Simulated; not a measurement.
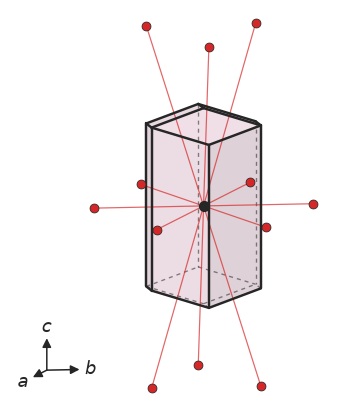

Crystal: AlGaAs2, the input geometry of an electronic-structure calculation (not necessarily at equilibrium). The Wigner–Seitz cell of the crystal's lattice, with lines to the lattice points that define its faces. The drawing is computed from the coordinates (standard cell, symmetry found to 0.002 Å).

a = 4.011 Å, b = 4.011 Å, c = 19.638 Å, α = 90.00°, β = 90.00°, γ = 120.00°; space group R3m, No. 160, hexagonal axes.

**What is the cell's combinatorial type?**

A rhombic dodecahedron: 12 faces (12 with 4 edges), 24 edges, 14 vertices. Its volume is that of the primitive cell, 91.2 Å³.

**Which lattice vectors do the faces bisect?**

| example | length (Å) | faces | edges of each | area (Å²) |
| --- | --- | --- | --- | --- |
| a + b | 4.01 | 6 | 4 | 14.2 |
| 2/3 a + 1/3 b + 1/3 c | 6.94 | 6 | 4 | 4.9 |

The PBE single point behind this (16 atoms in its input) took 2.6 s on 4 threads of Intel Xeon 6975P-C (Granite Rapids). The host was shared with other jobs. The program was a development build.
